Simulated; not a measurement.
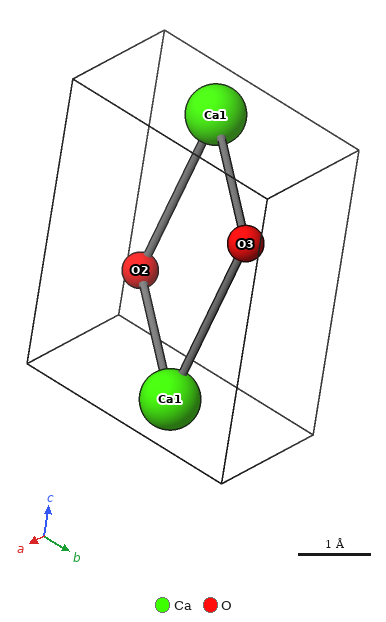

Figure 1. The structure as given in the input (ball-and-stick view of the reduced cell, seen slightly off an axis; atoms are numbered from 1 in the order of the input).

Band-structure calculation of CaO2

- system: CaO2 (Immm, 3 atoms in the cell)
- method: DFT, PBE, plane waves, PAW, no spin polarisation

The structure derives from a Materials Project entry. The geometry comes from this level: r2SCAN (a point of a series of strains). It belongs to a series of runs on one base structure; here: uniaxial_x strain +1.2%. Figures and captions count atoms from 1; the log counts them from 0 in places.

What the program printed:
```
scf.n_extra_bands = 4 over 11 filled bands (N_el = 22.0): the run solves 15 bands
Engine: dft, x86_64-unknown-linux-gnu
Pseudopotentials: kind: paw
Pseudopotential: Ca, paw, valence charge 10, recommended cutoff 420 eV (normal), Ca.paw
Pseudopotential: O, paw, valence charge 6, recommended cutoff 420 eV (normal), O.paw
Functional definition: PBE
  parameter kappa = 0.804
  parameter beta = 0.06672455060314922
  exchange = pbe_x(kappa = kappa, mu = beta*pi^2/3)
  correlation = pbe_c(beta = beta)
Crystal: 3 atoms, lattice volume = 36.392 Å³
Basis set: ecut = 420 eV, 719 PW (Γ), exchange–correlation on 60×60×60 points (8 copies of the dense FFT grid, shifted against one another)
Bands: 15, of which v1, the nominal top of the filled ones, is band 11 counted from 1 (10 counted from 0)
Symmetry: 8 space group operations
Space group: Immm (ITA 71), of the structure as read, at distance tolerance 3.3e-5 Å
k-points: 171 of 1000
Non-local potential: Ca, projectors of the file, l = 0: 3, l = 1: 2, l = 2: 2
Non-local potential: O, projectors of the file, l = 0: 2, l = 1: 2, l = 2: 1
PAW form: soft (Blöchl's): semilocal exchange-correlation on the pseudo side does not see the compensation charge
PAW one-centre angular grid: Ca, 110 points (default); XC on 64 Gauss nodes
PAW one-centre angular grid: O, 110 points (default); XC on 64 Gauss nodes
Initial density: superposition of atomic densities (neutral atoms: chi_scale 0, normalization atom), corrected by the library's trained network
Initial wavefunctions: pseudopotential atomic-orbital guess
Functional: x = pbe(κ = 0.804, μ = 0.2195149727645171), c = pbe(β = 0.06672455060314922)
SCF iter   1: F=—  HF=-2952.396737 eV  |F-HF|=—  |Δ(HF+E_count)|=         —  Δρ=4.75e-3  dr2=3.67e-3  ethr=1.77e-3  ⟨swp⟩=6.6  Hψ=16790  notcnv=0
preconditioner: auto → none  [insulator: Δε(μ)=3.014 eV  Ē_g=17.037 eV  σ=0.020 eV  W_gap=1.00  n_scr=10 (ndim 8)  ℏωp=27.5 eV  f_vac=0.000  D(μ)=0.00/eV (n_scr^D=0)  ε∞_Penn≈3.6]
SCF iter   2: F=—  HF=-2952.397630 eV  |F-HF|=—  |Δ(HF+E_count)|=   8.93e-4  Δρ=2.24e-3  dr2=7.68e-4  ethr=1.67e-5  ⟨swp⟩=2.5  Hψ=5809  notcnv=0
SCF iter   3: F=—  HF=-2952.398035 eV  |F-HF|=—  |Δ(HF+E_count)|=   4.05e-4  Δρ=8.88e-4  dr2=1.18e-4  ethr=3.49e-6  ⟨swp⟩=2.1  Hψ=4147  notcnv=0
SCF iter   4: F=—  HF=-2952.398149 eV  |F-HF|=—  |Δ(HF+E_count)|=   1.14e-4  Δρ=1.60e-4  dr2=7.59e-6  ethr=5.39e-7  ⟨swp⟩=2.8  Hψ=4622  notcnv=0
SCF iter   5: F=—  HF=-2952.398174 eV  |F-HF|=—  |Δ(HF+E_count)|=   2.49e-5  Δρ=1.49e-5  dr2=4.18e-8  ethr=3.45e-8  ⟨swp⟩=2.0  Hψ=4089  notcnv=0
SCF iter   6: F=-2952.398174 eV  HF=-2952.398174 eV  |F-HF|=2.23e-9  |Δ(HF+E_count)|=   5.67e-8  Δρ=4.09e-6  dr2=3.81e-9  ethr=1.90e-10  ⟨swp⟩=5.7  Hψ=14425  notcnv=0
SCF 1 converged in 6 iterations: F = -2952.398174 eV  dr2 = 3.81e-9
  greatest PAW one-centre occupation: 0.995 electrons in one spin orbital (limit 2), on the Ca atom at site 0 (counted from 0), in its partial waves of l = 0
NSCF: frozen V_eff on 11 k-points
SCF converged after 6 iterations
Free energy (F): -2952.398174 eV
Harris-Foulkes:  -2952.398174 eV  (|F-HF|=2.23e-9)
Internal energy: -2952.398174 eV  (E = F + TS)
E sigma→0 (E₀):  -2952.398174 eV
Fermi energy:    9.452179 eV
--- Per-component energies (eV) ---
  E_band       = -128.383082
  E_kinetic    = 628.840525
  E_local      = -1271.834423  (includes V_loc(G=0)·N_el)
  E_nonlocal   = 159.857857
  E_hartree    = 425.236401
  E_xc         = -286.043938
  E_vxc        = -361.096742  (∫ρ·V_xc dr)
  E_paw        = -1173.414046  (= ΣΔE_a)
  E_vpaw       = -134.629847  (= ΣTr[D̂ρ^β])
  E_aug_tail   = 0.004813  (compensation charges beyond the density's cutoff)
  E_ewald      = -1435.045364
  E_smearing   = -0.000000  (= −TS)
  E_closure    = -0.000000  (closes the sum)
  Σ components = -2952.398174   (vs F -2952.398174, Δ=0.00e0)
--- Forces (eV/Å), atoms counted from 1 ---
  atom   1  Ca     0.00000000     0.00000000     0.00000000
  atom   2  O      0.00000000     0.00000000    -0.18370490
  atom   3  O      0.00000000     0.00000000     0.18370490
  max |Σ_I F_I| component: 5.55e-17 eV/Å
--- Stress (GPa, compression-positive) ---
        0.570326       0.000000       0.000000
        0.000000       2.426182       0.000000
        0.000000       0.000000       4.131698
  P = ⅓ Tr σ = 2.3761 GPa (23.761 kbar)
--- Band table (eV; the first three rows and the last of 171) ---
  k-point 0: bands = ["-31.1794", "-13.2975", "-12.1198", "-12.0573", "-12.0497", "-6.3943", "1.2331", "4.4226", "4.4645", "6.7761", "6.8660", "11.6247", "12.6396", "13.5887", "14.7297"]
  k-point 1: bands = ["-31.1683", "-13.5470", "-12.1118", "-12.0904", "-11.7574", "-6.4349", "1.3028", "4.0276", "4.3591", "6.6509", "7.0119", "12.0720", "12.5984", "14.0669", "14.7154"]
  k-point 2: bands = ["-31.1399", "-13.8336", "-12.1867", "-12.0967", "-11.4161", "-6.5164", "1.4726", "3.3836", "4.1903", "6.2442", "7.3739", "12.5113", "13.2274", "14.6425", "14.7101"]
  k-point 170: bands = ["-31.1633", "-13.1003", "-12.4723", "-12.0845", "-12.0757", "-6.8217", "3.0265", "3.9802", "4.0380", "7.8871", "7.9395", "11.0412", "11.1175", "14.1204", "15.0122"]
```

File bands.tsv:
```
# k_distance	band_0	band_1	band_2	band_3	band_4	band_5	band_6	band_7	band_8	band_9	band_10	band_11	band_12	band_13	band_14
# fermi_ev = 9.452179
# lock_threshold_ev = 1e-6
# [0, 0, 0] at k_distance = 0.000000
# [0, 0, 0.5] at k_distance = 1.351414
# [0.25, 0.25, 0.25] at k_distance = 1.817957
# [0, 0.5, 0] at k_distance = 2.779140
# [0.5, 0.5, -0.5] at k_distance = 3.837493
# [0.3088995529, 0.6911004471, -0.3088995529] at k_distance = 4.563654
# [-0.3088995529, 0.3088995529, 0.3088995529] at k_distance = 5.598553
# [-0.1177991059, 0.1177991059, 0.5] at k_distance = 6.333283
# [0.5, 0.5, -0.1177991059] at k_distance = 7.368183
# [0.395833, -0.395833, -0.395833] at k_distance = 9.894968
# [0.335937, 0.335937, -0.335938] at k_distance = 11.524508
# levels_relative_to = fermi_ev
# free_energy_ev = -2952.398174
# largest_residual_norms_ev = 8.811e-4 7.178e-4 9.603e-4 9.117e-4 6.324e-4 4.406e-4 9.051e-4 1.677e-3 1.436e-3 1.428e-3 1.331e-3 9.982e-4 1.242e-3 7.507e-4 2.074e-3
0.000000	-40.631582	-22.749664	-21.571978	-21.509473	-21.501846	-15.846439	-8.219096	-5.029581	-4.987702	-2.676035	-2.586210	2.172483	3.187468	4.136556	5.277511
1.351414	-40.523192	-22.573173	-21.944235	-21.880005	-21.551232	-16.018909	-7.084620	-6.271624	-5.447042	-4.148126	-2.214414	2.718881	5.533974	5.839968	6.003344
1.817957	-40.523189	-22.621230	-21.932080	-21.892338	-21.474008	-16.090590	-6.910879	-6.001627	-5.978639	-3.080915	-3.079201	1.941947	5.536684	5.940041	6.015505
2.779140	-40.571127	-23.750488	-21.589370	-21.433898	-20.415875	-16.278219	-7.115786	-6.905253	-5.943557	-2.422255	-1.718993	1.714238	4.217346	4.815941	5.372789
3.837493	-40.615437	-22.552454	-21.924494	-21.536703	-21.527849	-16.273833	-6.425676	-5.471970	-5.414175	-1.565040	-1.512632	1.589010	1.665306	4.668220	5.560024
4.563654	-40.575100	-23.614844	-21.699228	-21.449352	-20.527363	-16.255358	-7.331748	-6.328538	-5.913205	-2.383662	-1.573136	2.469021	4.222499	4.443403	5.243202
5.598553	-40.575100	-23.614844	-21.699228	-21.449352	-20.527363	-16.255358	-7.331748	-6.328538	-5.913205	-2.383662	-1.573136	2.469021	4.222499	4.443403	5.243202
6.333283	-40.534183	-23.000195	-21.885705	-21.592285	-21.319997	-16.091566	-7.019219	-6.213257	-5.791835	-3.691190	-2.126079	2.622374	5.596049	5.681561	5.861278
7.368183	-40.534183	-23.000195	-21.885705	-21.592285	-21.319997	-16.091566	-7.019219	-6.213257	-5.791835	-3.691190	-2.126079	2.622374	5.596049	5.681561	5.861278
9.894968	-40.597788	-23.127306	-21.841269	-21.495453	-20.981009	-16.278980	-6.713155	-5.939341	-5.645762	-1.894244	-1.498950	1.975206	2.591734	5.078191	5.205185
11.524508	-40.619357	-22.663888	-21.753724	-21.530101	-21.521543	-16.233840	-6.751991	-5.389784	-5.334337	-1.812530	-1.752208	1.471016	1.718261	4.568635	5.520802
```

File rho_z.tsv:
```
# z_ang	rho[e/angstrom^3]
# format = dft-planar-average/11
# lattice	-1.653517092	1.634233141	3.366882951
# lattice	1.653517092	-1.634233141	3.366882951
# lattice	1.653517092	1.634233141	-3.366882951
# sites	3
# site	20	0.000000000	0.000000000	3.366882951
# site	8	0.000000000	0.000000000	5.986279039
# site	8	0.000000000	0.000000000	0.747486862
0.000000	1.350031e0
0.136385	1.328997e0
0.272770	1.264957e0
0.409154	1.157986e0
0.545539	1.014695e0
0.681924	8.503228e-1
0.818309	6.846024e-1
0.954694	5.344805e-1
1.091079	4.092219e-1
1.227463	3.105272e-1
1.363848	2.358347e-1
1.500233	1.814072e-1
1.636618	1.436538e-1
1.773003	1.193690e-1
1.909387	1.059332e-1
2.045772	1.016476e-1
2.182157	1.059332e-1
2.318542	1.193690e-1
2.454927	1.436538e-1
2.591312	1.814072e-1
2.727696	2.358347e-1
2.864081	3.105272e-1
3.000466	4.092219e-1
3.136851	5.344805e-1
3.273236	6.846024e-1
3.409621	8.503228e-1
3.546005	1.014695e0
3.682390	1.157986e0
3.818775	1.264957e0
3.955160	1.328997e0
```

File v_z.tsv:
```
# z_ang	v_es[eV]	v_tot[eV]
# format = dft-planar-average/11
# xc	pbe
# density_cutoff_ev	1680
# datasets	Ca=:simpson_from_first_knot:soft	O=:simpson_from_first_knot:soft
# lattice	-1.653517092	1.634233141	3.366882951
# lattice	1.653517092	-1.634233141	3.366882951
# lattice	1.653517092	1.634233141	-3.366882951
# sites	3
# site	20	0.000000000	0.000000000	3.366882951
# site	8	0.000000000	0.000000000	5.986279039
# site	8	0.000000000	0.000000000	0.747486862
0.000000	-5.533686e0	-1.942578e1
0.136385	-5.270031e0	-1.910030e1
0.272770	-4.500935e0	-1.813795e1
0.409154	-3.293337e0	-1.659949e1
0.545539	-1.753525e0	-1.460491e1
0.681924	1.103512e-2	-1.227947e1
0.818309	1.921207e0	-9.707823e0
0.954694	3.894500e0	-6.988140e0
1.091079	5.758079e0	-4.343634e0
1.227463	7.260358e0	-2.085764e0
1.363848	8.263799e0	-3.803774e-1
1.500233	8.912371e0	9.070274e-1
1.636618	9.395060e0	1.929024e0
1.773003	9.720489e0	2.636754e0
1.909387	9.897510e0	3.018777e0
2.045772	9.953373e0	3.134632e0
2.182157	9.897510e0	3.018777e0
2.318542	9.720489e0	2.636754e0
2.454927	9.395060e0	1.929024e0
2.591312	8.912371e0	9.070274e-1
2.727696	8.263799e0	-3.803774e-1
2.864081	7.260358e0	-2.085764e0
3.000466	5.758079e0	-4.343634e0
3.136851	3.894500e0	-6.988140e0
3.273236	1.921207e0	-9.707823e0
3.409621	1.103512e-2	-1.227947e1
3.546005	-1.753525e0	-1.460491e1
3.682390	-3.293337e0	-1.659949e1
3.818775	-4.500935e0	-1.813795e1
3.955160	-5.270031e0	-1.910030e1
```

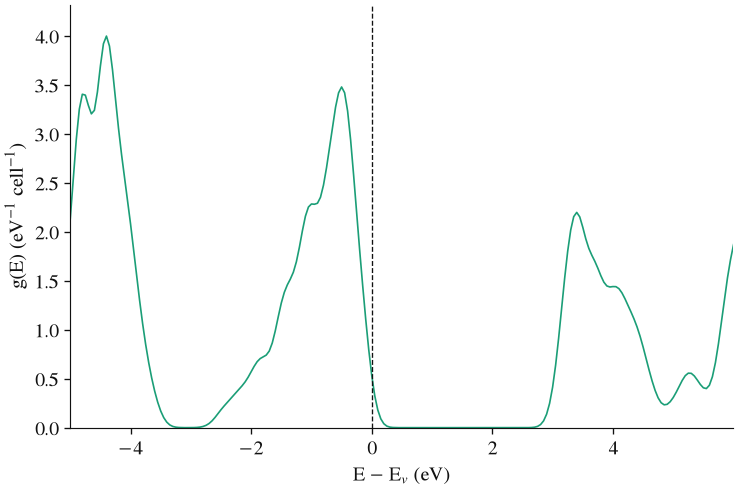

Figure 2. Density of states (the curve is built from the levels of the k mesh with Gaussians 0.3 eV wide, which also blur the band edges), with energies from the valence-band top. There is a gap of 3.00 eV on the k-point mesh. Small ripples come from the finite k-point mesh.

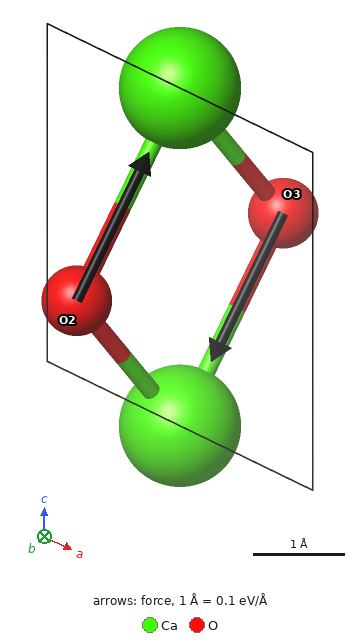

Figure 3. Forces on the atoms as black arrows (ball-and-stick view of the reduced cell, along the b axis; atoms are numbered from 1 in the order of the input). The largest act on O2, O3 (0.18 eV/Å). The geometry is not a stationary point of this energy.

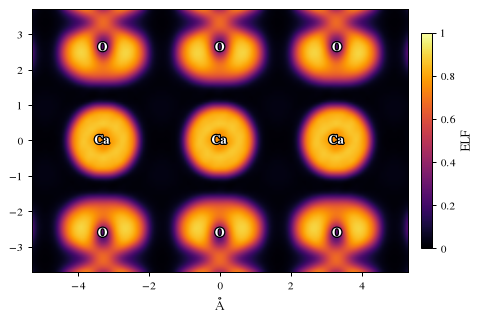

Figure 4. Electron localisation function on the (100) plane of the conventional cell. Atoms in the plane: Ca and O. Ca–O (2.62 Å): the ELF is about 0 at the midpoint (ionic bonding with no shared pair). The strong features right at Ca lie inside the PAW spheres (semicore, d or f shells) and say nothing about bonding. In a PAW calculation such maps are meaningful between the atoms, not at the nuclei.

This output came from the following input.

Input file:
```yaml
crystal:
  lattice:
    - [-1.6535170917, 1.6342331407, 3.3668829506]
    - [1.6535170917, -1.6342331407, 3.3668829506]
    - [1.6535170917, 1.6342331407, -3.3668829506]
  atoms:
    - { symbol: Ca, position: [0.5, 0.5, 0.0] }
    - { symbol: O, position: [0.888994231, 0.888994231, 0.0] }
    - { symbol: O, position: [0.111005769, 0.111005769, 0.0] }
kpoints:
  mp_grid: { grid: [10, 10, 10] }
  band_path:
    path:
      - [0.0, 0.0, 0.0]
      - [0.0, 0.0, 0.5]
      - [0.25, 0.25, 0.25]
      - [0.0, 0.5, 0.0]
      - [0.5, 0.5, -0.5]
      - [0.3088995529, 0.6911004471, -0.3088995529]
      - [-0.3088995529, 0.3088995529, 0.3088995529]
      - [-0.1177991059, 0.1177991059, 0.5]
      - [0.5, 0.5, -0.1177991059]
      - [0.395833, -0.395833, -0.395833]
      - [0.335937, 0.335937, -0.335938]
    npoints: 1
hamiltonian:
  xc: pbe
scf:
  occupations: { method: fermi_dirac, width: 0.02 }
  n_extra_bands: 4
output:
  forces: true
  stress: true
  eigenvalues: true
  write_density: true
  write_potential: true
  elf: true
  volumetric_format: npy
```

Launched with:
```bash
dft run input.yaml --threads 4 --pin off --max-ram 4608MiB --backend cpu --events-out ev --progress --plain --runs-dir out
```

Results in brief:

- outcome: converged
- space group (tolerance 0.01 Å): Immm (71)
- electrons treated: 22
- free energy: −2952.3982 eV
- Fermi energy: 9.452 eV
- gap on the k-point mesh: 3.00 eV
- pressure: 2.38 GPa
- largest force (length of the vector): 0.184 eV/Å
- hardware: 4 threads of Intel Xeon @ 2.70GHz, 189 GiB of memory available, shared host
- wall time: 3 s (CPU time 9.7 s)
- peak memory: 0.41 GiB
